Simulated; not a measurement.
Input file:

```
crystal:
  lattice:
    - [0.0, 3.310020242, 3.310020242]
    - [3.310020242, 0.0, 3.310020242]
    - [3.310020242, 3.310020242, 0.0]
  atoms:
    - { symbol: Cd, position: [0.0, 0.0, 0.0] }
    - { symbol: Te, position: [0.25, 0.25, 0.25] }
basis:
  ecutwfc: 420
kpoints:
  mp_grid: { grid: [8, 8, 8] }
hamiltonian:
  xc: pbe
scf:
  occupations: { method: gaussian, width: 0.02 }
output:
  forces: true
  stress: true
  eigenvalues: true
  write_density: true
  write_potential: true
  elf: true
  volumetric_format: npy
relax:
  adjacent_minimum: "off"
  f_tol: 0.005
  max_steps: 80
  cell: { stress_tol: 0.05 }
```

Command:

```sh
dft run input.yaml --threads 8 --pin off --max-ram 16384MiB --backend cpu --events-out ev --progress --plain --runs-dir out
```

Below, planes, directions and counts refer to the conventional cell (a = 6.62 Å, b = 6.62 Å, c = 6.62 Å, α = 90.00°, β = 90.00°, γ = 90.00°).

Space group F-43m; a cell that goes back to a database of computed crystals (as listed there, or changed since), not necessarily the ambient phase.

All numbers below come from DFT PBE, scalar-relativistic, plane waves, PAW.

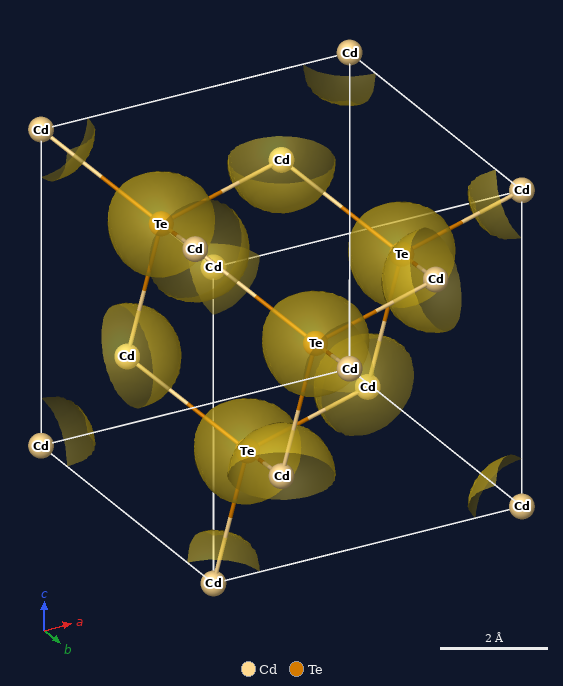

CdTe. Isosurface of the valence charge density (pseudo) at 0.6 e/Å³ (yellow), seen at an oblique angle. Sticks mark near contacts.

The density is the valence pseudo-density of a PAW calculation; it isn't the true density close to the nuclei.

> Which contacts does the surface bridge?

At this value the density breaks into separate islands; it holds about 80 % of the electrons treated as valence (semicore included). It bridges none of the near contacts. It is pinched off along the sampled Cd–Te (2.87 Å) contacts. On the grid the lowest density along these lines, outside the cores, is 0.31 e/Å³ (Cd–Te, 2.87 Å).

Time and hardware: the PBE cell relaxation behind this (2 atoms in its input) took 1.5 s on 8 threads of Arm Neoverse V2, with a peak memory of 0.47 GiB. The host was shared with other jobs. The program was a development build.
